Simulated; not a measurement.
# Run report: Al$_{16}$HO$_{24}$ (charge +1), geometry relaxation (part 1 of 3)

- system: Al$_{16}$HO$_{24}$ (defect cell, 41 atoms in the cell, total charge +1)
- method: DFT PBEsol, scalar-relativistic, plane waves, PAW, no spin polarisation

The structure derives from a Materials Project entry. It belongs to a series of runs on one base structure; here: H interstitial, charge +1, atoms relaxed at the host's cell.

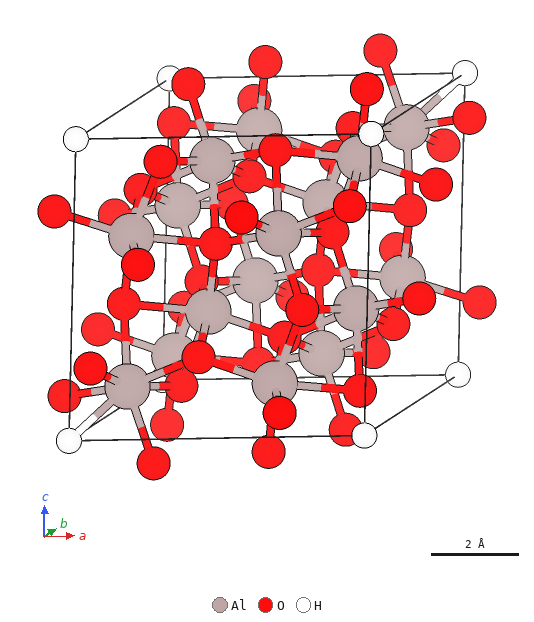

The input geometry (ball-and-stick view of the cell of the calculation, seen slightly off an axis; bonded neighbours outside the cell are drawn too). An atom can appear more than once, as a periodic image.

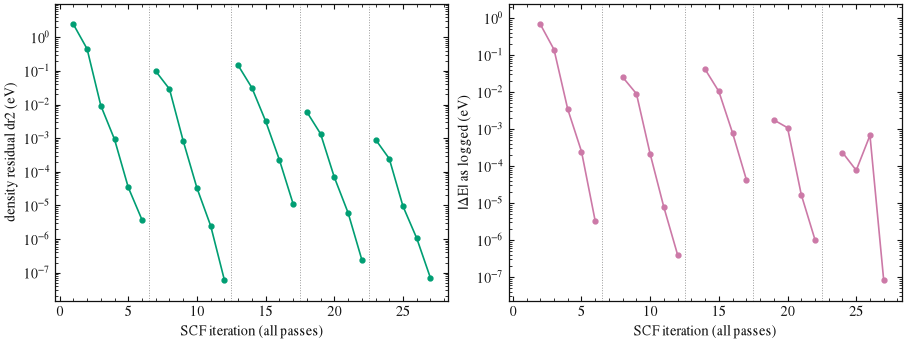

Convergence of the self-consistent field: density residual dr2 and size of the energy change against the SCF iteration. The dotted lines part the SCF passes of the relaxation: geometry steps, rejected trials and re-solves on a re-selected basis. The 5 passes take 5 to 6 iterations each, 27 in all.

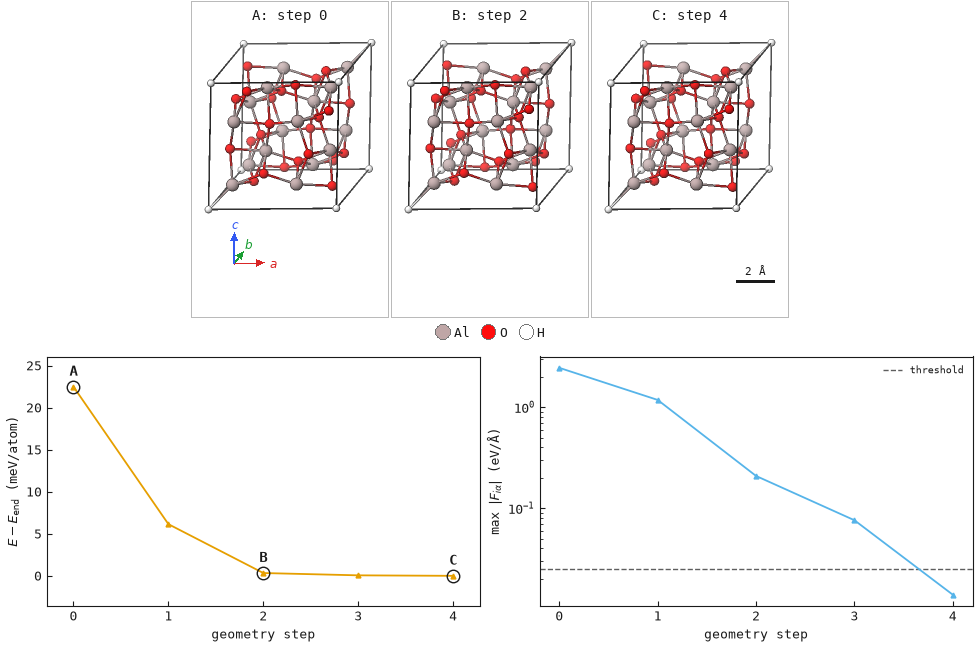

Frames of the relaxation (ball-and-stick view of the cell of the calculation, seen slightly off an axis) above the curves, on which the letters mark them (the first geometry is step 0 here and step 1 in the log).

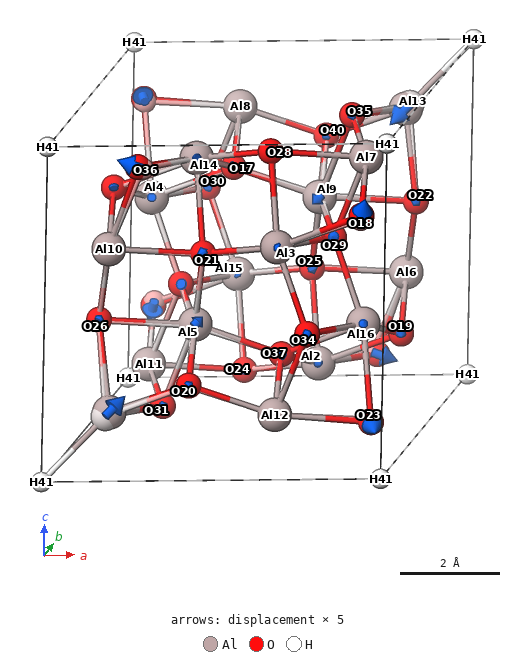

Start (faint) and end (solid) with the displacements as blue arrows, magnified 5 times (ball-and-stick view of the cell of the calculation, seen slightly off an axis). The energy falls by 22.5 meV per atom in 4 geometry steps. Largest force component: 2.4 eV/Å at the start, 0.014 eV/Å at the end. The largest moves, 0.12 Å, are those of Al1 and Al13. Largest moves by element: Al 0.12 Å, O 0.12 Å. H stays in place. The lattice vectors keep their values. Among the contacts that change: Al13–H41 1.923 → 2.047 Å, Al14–O36 1.950 → 2.032 Å, Al13–O22 1.972 → 1.913 Å, Al10–O39 1.964 → 1.988 Å. Among the angles that change: O23–Al12–O32 93.5° → 87.0°, Al6–O32–Al13 130.0° → 135.8°, Al2–O32–Al12 134.8° → 129.4°. (Atoms are counted from 1 in the order of the input.)

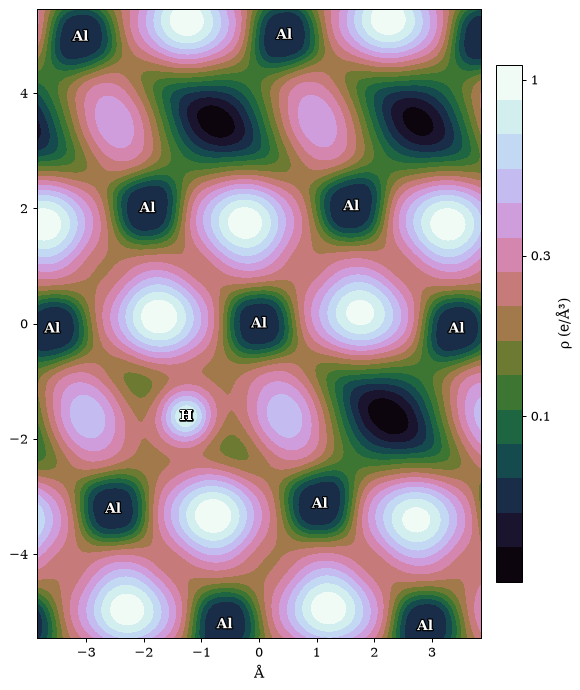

Valence pseudo-density on the (11̄0) plane of the calculation cell. Atoms in the plane: Al and H. Al–H (2.05 Å): ρ is about 0.19 e/Å³ halfway. Away from the nuclei the density in this plane falls to 0.03 e/Å³ at its lowest. In a PAW calculation such maps are meaningful between the atoms, not at the nuclei.

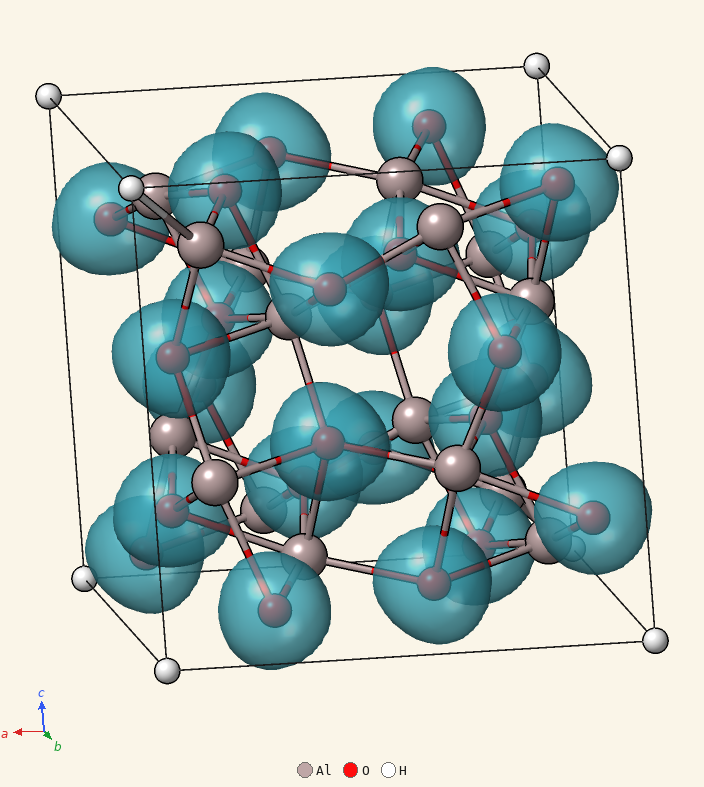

Isosurface of the valence charge density (pseudo) at 0.8 e/Å³ (cyan), seen at an oblique angle. Sticks mark near contacts. The outline is the calculation cell. At this value the density breaks into separate islands; it holds about 65 % of the electrons treated as valence. It is pinched off along the Al–O (1.85 Å), Al–H (2.05 Å), Al–O (1.91 Å) and Al–O (1.96 Å) contacts. On the grid the lowest density along these lines, outside the cores, is 0.52 e/Å³ (Al–O, 1.85 Å), 0.18 e/Å³ (Al–H, 2.05 Å), 0.46 e/Å³ (Al–O, 1.91 Å) and 0.42 e/Å³ (Al–O, 1.96 Å).

The input and output of the run follow.

## Input
```yaml
crystal:
  lattice:
    - [-4.7738611789, -2.7561900367, 4.3382851438]
    - [4.7738611789, -2.7561900367, 4.3382851438]
    - [0.0, 5.5123800734, 4.3382851438]
  atoms:
    - { symbol: Al, position: [0.147757255, 0.147757255, 0.147757255] }
    - { symbol: Al, position: [0.6465146321, 0.6476501886, 0.148205533] }
    - { symbol: Al, position: [0.6476501886, 0.148205533, 0.6465146321] }
    - { symbol: Al, position: [0.148205533, 0.6465146321, 0.6476501886] }
    - { symbol: Al, position: [0.3517974757, 0.3517974757, 0.3517974757] }
    - { symbol: Al, position: [0.8507239265, 0.851601832, 0.3536330719] }
    - { symbol: Al, position: [0.851601832, 0.3536330719, 0.8507239265] }
    - { symbol: Al, position: [0.3536330719, 0.8507239265, 0.851601832] }
    - { symbol: Al, position: [0.6482025243, 0.6482025243, 0.6482025243] }
    - { symbol: Al, position: [0.1492760735, 0.148398168, 0.6463669281] }
    - { symbol: Al, position: [0.148398168, 0.6463669281, 0.1492760735] }
    - { symbol: Al, position: [0.6463669281, 0.1492760735, 0.148398168] }
    - { symbol: Al, position: [0.852242745, 0.852242745, 0.852242745] }
    - { symbol: Al, position: [0.3534853679, 0.3523498114, 0.851794467] }
    - { symbol: Al, position: [0.3523498114, 0.851794467, 0.3534853679] }
    - { symbol: Al, position: [0.851794467, 0.3534853679, 0.3523498114] }
    - { symbol: O, position: [0.4042100521, 0.5964357405, 0.7496796588] }
    - { symbol: O, position: [0.9018572171, 0.0990203243, 0.7421827402] }
    - { symbol: O, position: [0.9023418307, 0.5987130845, 0.2505826698] }
    - { symbol: O, position: [0.4020929817, 0.0969205533, 0.2505699092] }
    - { symbol: O, position: [0.4035642595, 0.2503203412, 0.5957899479] }
    - { symbol: O, position: [0.9030794467, 0.7494300908, 0.5979070183] }
    - { symbol: O, position: [0.9009796757, 0.2578172598, 0.0981427829] }
    - { symbol: O, position: [0.4012869155, 0.7494173302, 0.0976581693] }
    - { symbol: O, position: [0.5964357405, 0.7496796588, 0.4042100521] }
    - { symbol: O, position: [0.0969205533, 0.2505699092, 0.4020929817] }
    - { symbol: O, position: [0.0990203243, 0.7421827402, 0.9018572171] }
    - { symbol: O, position: [0.5987130845, 0.2505826698, 0.9023418307] }
    - { symbol: O, position: [0.7496796588, 0.4042100521, 0.5964357405] }
    - { symbol: O, position: [0.2505826698, 0.9023418307, 0.5987130845] }
    - { symbol: O, position: [0.2505699092, 0.4020929817, 0.0969205533] }
    - { symbol: O, position: [0.7421827402, 0.9018572171, 0.0990203243] }
    - { symbol: O, position: [0.2503203412, 0.5957899479, 0.4035642595] }
    - { symbol: O, position: [0.7494173302, 0.0976581693, 0.4012869155] }
    - { symbol: O, position: [0.7494300908, 0.5979070183, 0.9030794467] }
    - { symbol: O, position: [0.2578172598, 0.0981427829, 0.9009796757] }
    - { symbol: O, position: [0.5957899479, 0.4035642595, 0.2503203412] }
    - { symbol: O, position: [0.0981427829, 0.9009796757, 0.2578172598] }
    - { symbol: O, position: [0.0976581693, 0.4012869155, 0.7494173302] }
    - { symbol: O, position: [0.5979070183, 0.9030794467, 0.7494300908] }
    - { symbol: H, position: [0.0, 0.0, 0.0] }
  host:
    lattice:
      - [2.3869305895, 1.3780950184, 4.3382851438]
      - [-2.3869305895, 1.3780950184, 4.3382851438]
      - [0.0, -2.7561900367, 4.3382851438]
    atoms:
      - { symbol: Al, position: [0.1479209717, 0.1479209717, 0.1479209717] }
      - { symbol: Al, position: [0.3520790283, 0.3520790283, 0.3520790283] }
      - { symbol: Al, position: [0.6479209717, 0.6479209717, 0.6479209717] }
      - { symbol: Al, position: [0.8520790283, 0.8520790283, 0.8520790283] }
      - { symbol: O, position: [0.9441401456, 0.5558598544, 0.25] }
      - { symbol: O, position: [0.4441401456, 0.75, 0.0558598544] }
      - { symbol: O, position: [0.5558598544, 0.25, 0.9441401456] }
      - { symbol: O, position: [0.25, 0.9441401456, 0.5558598544] }
      - { symbol: O, position: [0.75, 0.0558598544, 0.4441401456] }
      - { symbol: O, position: [0.0558598544, 0.4441401456, 0.75] }
total_charge: 1
basis:
  ecutwfc: 420
  xc_grid: 2
kpoints:
  mp_grid: { grid: [2, 2, 2], shift: [0.5, 0.5, 0.5] }
hamiltonian:
  xc: pbesol
scf:
  occupations: { method: gaussian, width: 0.01 }
output:
  forces: true
  stress: false
  eigenvalues: true
  charged_corrections:
    defect_position: [0.0, 0.0, 0.0]
    epsilon: [[9.717, 0.0, 0.0], [0.0, 9.717, 0.0], [0.0, 0.0, 11.8055]]
  write_density: true
  write_potential: true
  elf: true
  volumetric_format: npy
relax:
  adjacent_minimum: "off"
  f_tol: 0.025
  max_steps: 45
```

Launch command:
```bash
dft run input.yaml --threads 4 --pin off --max-ram 10240MiB --backend cpu --events-out ev --progress --plain --runs-dir out
```

## What the program printed
```
Engine: dft, x86_64-unknown-linux-gnu
Pseudopotentials: kind: paw
Pseudopotential: Al, paw, valence charge 3, recommended cutoff 420 eV (normal), Al.paw
Pseudopotential: O, paw, valence charge 6, recommended cutoff 420 eV (normal), O.paw
Pseudopotential: H, paw, valence charge 1, recommended cutoff 420 eV (normal), H.paw
Functional definition: PBEsol
  exchange = pbesol_x
  correlation = pbesol_c
Crystal: 41 atoms, lattice volume = 342.490 Å³
Basis set: ecut = 420 eV, 6681 PW (Γ), exchange–correlation on 96×96×96 points (8 copies of the dense FFT grid, shifted against one another)
Bands: 137, of which v1, the nominal top of the filled ones, is band 96 counted from 1 (95 counted from 0)
Symmetry: 6 space group operations
Space group: R-3 (ITA 148), of the structure as read, at distance tolerance 7.0e-5 Å
k-points: 2 of 8
Non-local potential: Al, projectors of the file, l = 0: 2, l = 1: 2, l = 2: 1
Non-local potential: O, projectors of the file, l = 0: 2, l = 1: 2, l = 2: 1
Non-local potential: H, projectors of the file, l = 0: 2, l = 1: 1
PAW form: soft (Blöchl's): semilocal exchange-correlation on the pseudo side does not see the compensation charge
PAW frozen core: Al, regenerated for the run's functional, and the local potential with it (the file was generated under x = pbe(κ = 0.804, μ = 0.2195149727645171), c = pbe(β = 0.06672455060314922))
PAW frozen core: O, regenerated for the run's functional, and the local potential with it (the file was generated under x = pbe(κ = 0.804, μ = 0.2195149727645171), c = pbe(β = 0.06672455060314922))
PAW one-centre angular grid: Al, 110 points (default); XC on 64 Gauss nodes
PAW one-centre angular grid: O, 110 points (default); XC on 64 Gauss nodes
PAW one-centre angular grid: H, 110 points (default); XC on 64 Gauss nodes
Initial density: superposition of atomic densities (neutral atoms scaled as one to the charged cell's electrons: chi_scale 0, normalization atom), corrected by the library's trained network
Initial wavefunctions: pseudopotential atomic-orbital guess
Functional: x = pbesol(κ = 0.804, μ = 0.12345679012345678), c = pbesol(β = 0.046)
SCF iter   1: F=—  HF=-21938.155297 eV  |F-HF|=—  |Δ(HF+E_count)|=         —  Δρ=2.04e-2  dr2=2.45e0  ethr=1.77e-3  ⟨swp⟩=6.5  Hψ=1259  notcnv=0  defer=45
preconditioner: auto → Resta (q_TF=auto, 2.477 Å⁻¹)  ε∞=3.6  [insulator: Δε(μ)=3.466 eV  Ē_g=17.260 eV  σ=0.010 eV  W_gap=1.00  n_scr=86 (ndim 8)  ℏωp=27.8 eV  f_vac=0.000  D(μ)=0.00/eV (n_scr^D=0)  ε∞_Penn≈3.6]
SCF iter   2: F=—  HF=-21937.471010 eV  |F-HF|=—  |Δ(HF+E_count)|=   6.84e-1  Δρ=9.18e-3  dr2=4.54e-1  ethr=1.28e-3  ⟨swp⟩=3.0  Hψ=329  notcnv=0  defer=73
SCF iter   3: F=—  HF=-21937.330411 eV  |F-HF|=—  |Δ(HF+E_count)|=   1.41e-1  Δρ=1.93e-3  dr2=9.35e-3  ethr=2.36e-4  ⟨swp⟩=3.5  Hψ=364  notcnv=0  defer=73
SCF iter   4: F=—  HF=-21937.326971 eV  |F-HF|=—  |Δ(HF+E_count)|=   3.44e-3  Δρ=4.99e-4  dr2=9.22e-4  ethr=4.87e-6  ⟨swp⟩=3.5  Hψ=477  notcnv=0  defer=71
SCF iter   5: F=—  HF=-21937.326723 eV  |F-HF|=—  |Δ(HF+E_count)|=   2.48e-4  Δρ=9.67e-5  dr2=3.45e-5  ethr=4.80e-7  ⟨swp⟩=2.0  Hψ=384  notcnv=0  defer=71
SCF iter   6: F=-21937.326717 eV  HF=-21937.326720 eV  |F-HF|=2.30e-6  |Δ(HF+E_count)|=   3.26e-6  Δρ=3.49e-5  dr2=3.74e-6  ethr=8.14e-9  ⟨swp⟩=22.5  Hψ=3125  notcnv=0
SCF 1 converged in 6 iterations: F = -21937.326717 eV  dr2 = 3.74e-6
  greatest PAW one-centre occupation: 0.861 electrons in one spin orbital (limit 2), on the O atom at site 37 (counted from 0), in its partial waves of l = 0
relax step   1: F+E_penalty+E_count = -21937.32671743 eV  Δ(F+E_penalty+E_count) = +0.000e0 eV  max|allowed force component| = 2.447e0 eV/Å  Δτ_max = 0.0000 Å  (6 SCF iters, dr2 threshold 1.56e-5 eV, accepted)
Initial density: handed on by an earlier stage of this run
Initial wavefunctions: those handed on with the density
iter 1 solved again at ethr=5.10e-5 eV; its pass at ethr=3.10e-3 eV (dr2=9.79e-2 eV) is discarded
```

Run time: the PBEsol relaxation behind this (41 atoms in its input) needed 14 s of wall time on 4 threads of Intel Xeon Platinum 8259CL (Skylake/Cascade Lake), with a peak memory of 0.88 GiB. The machine was shared, and the program was a development build.
